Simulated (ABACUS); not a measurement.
# A series of single points on SnSe2

System: SnSe2 (P-3m1, 3 atoms in the cell).
Method: Kohn-Sham DFT of a periodic cell, PBEsol, PseudoDojo NC SR 0.4.1 PBEsol standard, no spin polarisation (ABACUS 3.10.1).

The 7 runs differ only in the geometry, by an even scaling of the cell at fixed fractional positions. The structure derives from an entry of the Crystallography Open Database.

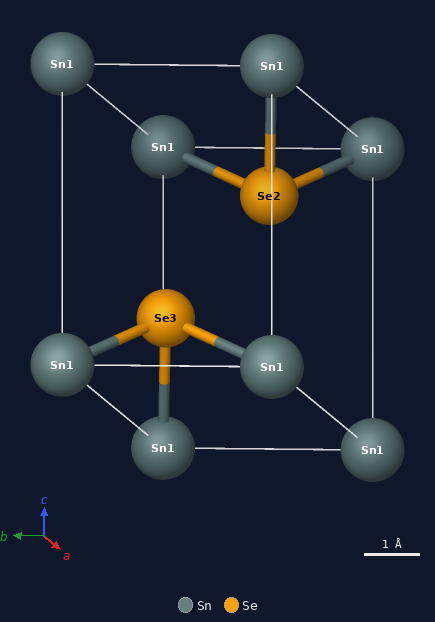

Figure 1. The structure of run 4 (ball-and-stick view of the cell of the calculation, seen at an oblique angle; atoms are numbered from 1 in the order of the input). An atom can appear more than once, as a periodic image.

**The input of run 4**
```
INPUT_PARAMETERS
suffix              SnSe2
calculation         scf
basis_type          pw
pseudo_dir          ./
symmetry            1
dft_functional      pbesol
ecutwfc             87
pseudo_rcut         7
nspin               1
nbands              28
ks_solver           dav
smearing_method     fd
smearing_sigma      0.00367493
scf_thr             1e-08
scf_nmax            100
mixing_type         broyden
mixing_beta         0.7
cal_force           1
cal_stress          1
kpar                4
```

**File STRU of run 4**
```
ATOMIC_SPECIES
Sn 118.7100 Sn.upf
Se 78.9710 Se.upf

LATTICE_CONSTANT
1.8897261246

LATTICE_VECTORS
3.8110000000 0.0000000000 0.0000000000
-1.9055000000 3.3004228138 0.0000000000
0.0000000000 0.0000000000 6.1360000000

ATOMIC_POSITIONS
Direct

Sn
0.0
1
0.0000000000 0.0000000000 0.0000000000 1 1 1

Se
0.0
2
0.6666666667 0.3333333333 0.7510000000 1 1 1
0.3333333333 0.6666666667 0.2490000000 1 1 1
```

**File KPT of run 4**
```
K_POINTS
0
Gamma
8 8 5 0 0 0
```

Command:
```bash
OMP_NUM_THREADS=1 mpirun -np 4 abacus > log
```

Run 3 differs from it as follows:
```diff
-3.8110000000 0.0000000000 0.0000000000
--1.9055000000 3.3004228138 0.0000000000
-0.0000000000 0.0000000000 6.1360000000
+3.7854220481 0.0000000000 0.0000000000
+-1.8927110241 3.2782716577 0.0000000000
+0.0000000000 0.0000000000 6.0948175511
```

**Results, with one run withheld**

| run | volume per atom (Å³) | free energy per atom, from the lowest run given (meV) | pressure (GPa) | gap on the mesh (eV) |
| --- | --- | --- | --- | --- |
| 1 | 24.182 | 59.60 | 8.23 | 0.78 |
| 2 | 24.697 | 36.49 | 6.19 | 0.76 |
| 3 | 25.212 | ? | ? | ? |
| 4 | 25.726 | 8.27 | 2.73 | 0.72 |
| 5 | 26.241 | 1.91 | 1.26 | 0.69 |
| 6 | 26.755 | 0.00 | −0.05 | 0.67 |
| 7 | 27.270 | 2.07 | −1.22 | 0.64 |

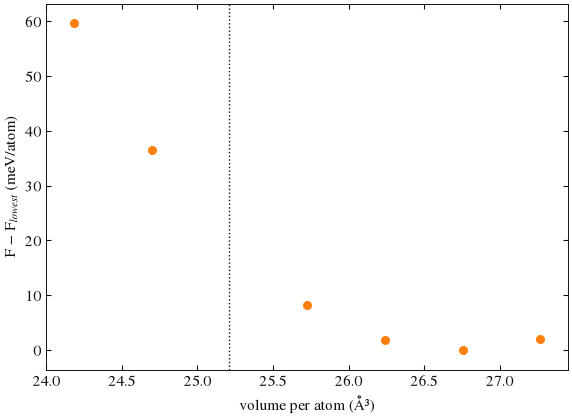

Figure 2. Free energy per atom of the runs given; the dotted line marks run 3.

Fit the runs given and predict run 3.

A cubic polynomial in V^(−2/3) (the Birch–Murnaghan form), fitted to the 6 runs given, misses them by under 0.01 meV per atom. With x = V^(−2/3) − 0.11461 Å⁻², it reads F = 7.4943 + 5443.6 x + 9.9644e+05 x² + 3.1119e+06 x³ (meV per atom). At run 3 it gives 19.59 meV per atom, and the run itself gives 19.60. The slope of the fit gives a pressure −dF/dV of 4.36 GPa there, and the run prints 4.36 GPa. The fit has its minimum at 26.736 Å³ per atom, where V d²F/dV² gives 64.7 GPa. Cell shape and fractional positions are held, so this is the stiffness under even scaling; the relaxed bulk modulus wasn't computed and can be far lower in a crystal of layers, chains or molecules like this one. The gap on the mesh goes, without turning, from 0.78 eV in run 1 to 0.64 eV in run 7; run 3 has 0.74 eV. These are gaps of this functional on this mesh, which can miss the band edges; they aren't the measured gap.

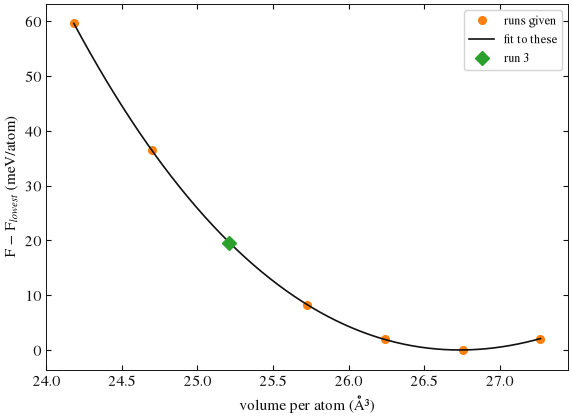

Figure 3. The fit and the withheld run.

**Some lines of the output (run 3)**
```
[...]
                             Volume (A^3) = 75.6344
 E_Fermi        0.6592919760         8.9701275190
 E_Fermi        0.6758432717         9.1953194499
 E_Fermi        0.6726612419         9.1520257139
 E_Fermi        0.6738471518         9.1681608460
 E_Fermi        0.6739983859         9.1702184907
 E_Fermi        0.6740529110         9.1709603427
 E_Fermi        0.6740535258         9.1709687084
 E_KS(sigma->0) -641.7666147109      -8731.6827462392
 E_Fermi        0.6740566011         9.1710105491
 final etot is -8731.6827636 eV
 EFERMI = 9.1710105491 eV
 TOTAL-PRESSURE: 43.634188 KBAR
 !FINAL_ETOT_IS -8731.6827635892732360 eV
```

Cost: 7 timed runs behind this (PBEsol equation of state; inputs of 3 atoms) took 16 s of wall time each, on 4 MPI ranks of AMD EPYC 9R45 (Zen 5). The hosts were shared, so the times are rough.
